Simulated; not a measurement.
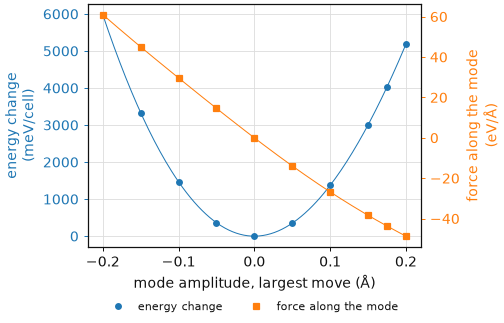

Plotted: energy change and force along the mode against mode amplitude for C, space group R-3m (No. 166).

The given structure:
```yaml
crystal:
  lattice:
    - [1.25567, 0.72496, 10.33600]
    - [-1.25567, 0.72496, 10.33600]
    - [0.00000, -1.44992, 10.33600]
  atoms:
    - { symbol: C, position: [0.02482, 0.02482, 0.02482] }
    - { symbol: C, position: [0.97518, 0.97518, 0.97518] }
    - { symbol: C, position: [0.10870, 0.10870, 0.10870] }
    - { symbol: C, position: [0.89130, 0.89130, 0.89130] }
    - { symbol: C, position: [0.15837, 0.15837, 0.15837] }
    - { symbol: C, position: [0.84163, 0.84163, 0.84163] }
    - { symbol: C, position: [0.37485, 0.37485, 0.37485] }
    - { symbol: C, position: [0.62515, 0.62515, 0.62515] }
    - { symbol: C, position: [0.42533, 0.42533, 0.42533] }
    - { symbol: C, position: [0.57467, 0.57467, 0.57467] }
```

Displacement pattern for amplitude 1 (x, y, z for each atom, in the order of the cell):
```csv
atom,x,y,z
C1,0.00,0.00,0.05
C2,0.00,0.00,-0.29
C3,0.00,0.00,0.93
C4,0.00,0.00,1.00
C5,0.00,0.00,-0.10
C6,0.00,0.00,-0.37
C7,0.00,0.00,0.13
C8,0.00,0.00,0.36
C9,0.00,0.00,-0.84
C10,0.00,0.00,-0.87
```

Method: a normal mode of the cell frozen into a crystal at growing amplitude, by plane-wave density functional theory with PAW datasets, free energies less that of the undisturbed cell; scalar-relativistic. Level: r2SCAN, no spin polarisation.

- wave cutoff: 500 eV
- k mesh: 12×12×12
- occupations: Gaussian
- smearing width: 0.05 eV
- k shift: (0, 0, 0) (mesh steps)
- start: relaxed

> Is the starting structure at a minimum along this coordinate?

Yes: the energy rises on both sides of the starting structure, which is therefore a minimum along this path.

> How does the force along the mode vary with mode amplitude?

It falls from 61 eV/Å at mode amplitude −0.200 Å to −49 eV/Å at 0.200 Å, and changes sign near 0.000 Å.

> What does the calculation give for the harmonic force constant k (E = k x²/2 near the start)?

286 eV/Å².

Cost: 10 of the runs behind this (r2SCAN single point; inputs of 10 atoms) took 8.5 to 17 s of wall time each (median 9.3 s), on 2 threads of AMD EPYC 9R45 (Zen 5) or Intel Xeon 6975P-C (Granite Rapids). Launch command: `dft run input.yaml --threads 2 --pin off --max-ram 5120MiB --backend cpu --events-out ev --progress --plain --runs-dir out`. The hosts were shared, and the program was a development build.
